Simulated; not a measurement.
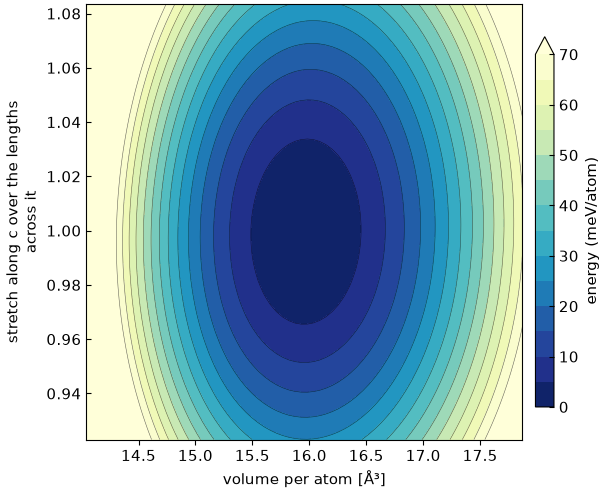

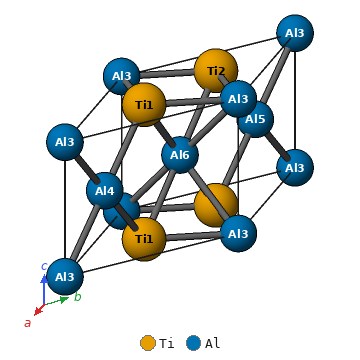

Energy landscape of TiAl2 (Cmmm, No. 65; 6 atoms in the cell). The energy is mapped over volume and the cell's shape. First axis: volume per atom. Second axis: stretch along c over the lengths across it, relative to the relaxed cell. Nothing is relaxed (fractional coordinates fixed). The grid has 7 × 7 points. Points are written as (first, second). Energies are in meV/atom, from the lowest grid point. The calculation used DFT PBE, scalar-relativistic, plane waves, PAW. Settings: cutoff 520 eV, k-mesh 12×12×12, gaussian smearing 0.15 eV, no spin polarisation.

In the figure: filled contours, one colour for all values above the top of the scale. Between grid points the surface is interpolated. The second picture is the structure at the lowest point

Q: Describe this landscape.

A: The lowest grid point is at (15.96 Å³, 1.000). It is the only kind of minimum in the scanned range. The highest grid point, (14.04 Å³, 1.083), lies 134 meV/atom above the lowest. Round the minimum the two coordinates are nearly uncoupled.

Time for the 49 points that were run: 13 min on 4 threads of Intel(R) Xeon(R) Platinum 8488C (Sapphire Rapids) (shared host).

PAW datasets: the set soft_1.
